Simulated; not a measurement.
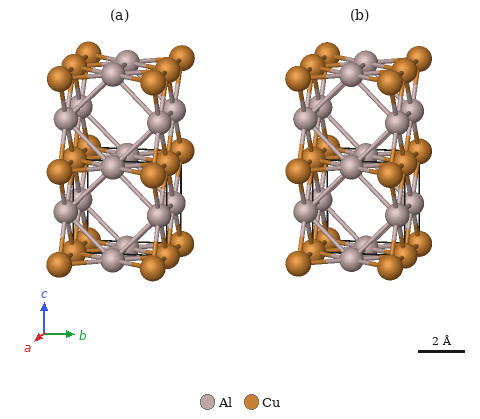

The structure of crystalline Al$_{2}$Cu (set up in P1) before (left) and after (right) a relaxation, at one scale.

Style: ball-and-stick. Shown: the cell of the calculation, reduced to other axes, repeated 2 × 1 × 2 with one cell outlined, slightly off an axis. Lengths and directions refer to the drawn axes.

Case: all atoms moved at random, sigma 0.02 Å for each component, cell strained at random, sigma 0.01; relaxed back.

Level of theory: DFT r2SCAN, scalar-relativistic, plane waves, PAW.

The input:
```yaml
crystal:
  lattice:
    - [4.1098657896, 0.0106939797, 0.0264237633]
    - [0.0106939797, 4.1728193489, -0.0153633116]
    - [0.0184300944, -0.0107156305, 2.8455275615]
  atoms:
    - { symbol: Al, position: [0.5003175165, -0.0048736671, 0.5037596497] }
    - { symbol: Al, position: [0.0010296529, 0.4997591673, 0.496826893] }
    - { symbol: Cu, position: [-0.0013471694, 0.0051144998, -0.0005865427] }
basis:
  ecutwfc: 500
kpoints:
  mp_grid: { grid: [8, 8, 12] }
hamiltonian:
  xc: r2scan
scf:
  occupations: { method: gaussian, width: 0.15 }
output:
  forces: true
  stress: true
  eigenvalues: true
  write_density: true
  write_potential: true
  elf: true
  volumetric_format: npy
relax:
  adjacent_minimum: "off"
  f_tol: 0.01
  max_steps: 80
  cell: { stress_tol: 0.1 }
```

Command:
```bash
dft run input.yaml --threads 2 --pin off --max-ram 5120MiB --backend cpu --events-out ev --progress --plain --runs-dir out
```

What changed between the two?

The largest move relative to the cell is that of Al1, 0.022 Å roughly along [1 1 0]. Largest moves by element: Al 0.022 Å, Cu 0.022 Å. The volume changes by −2.2 %, with a 2.846 → 2.842 Å (−0.1 %), b 4.173 → 4.097 Å (−1.8 %), c 4.110 → 4.097 Å (−0.3 %), α 89.7° → 90.0°, β 90.7° → 90.0°, γ 89.6° → 90.0°. Some distances before and after: Al2–Cu3 2.549 → 2.493 Å, Al1–Al2 2.952 → 2.897 Å, Al1–Cu3 2.528 → 2.493 Å, Al2–Cu3 (another image) 2.520 → 2.493 Å. Within 0.06 Å the space group is P2 at the start and P4/mmm at the end; at a tighter tolerance it can be lower. Over 3 accepted moves (4 points after the start) the energy falls by 5.4 meV per atom. The largest force component goes from 0.13 to 0.00095 eV/Å. The pressure goes from −2.07 to 0.00 GPa. The SCF was repeated once at an unchanged geometry on a basis and grid sized afresh for the cell, which shifted the energy by 0.1 meV per atom at most.

The r2SCAN cell relaxation behind this (3 atoms in its input) needed 85 s of wall time on 2 threads of Intel Xeon 6975P-C (Granite Rapids), with a peak memory of 0.87 GiB. The host was shared, and the program was a development build.
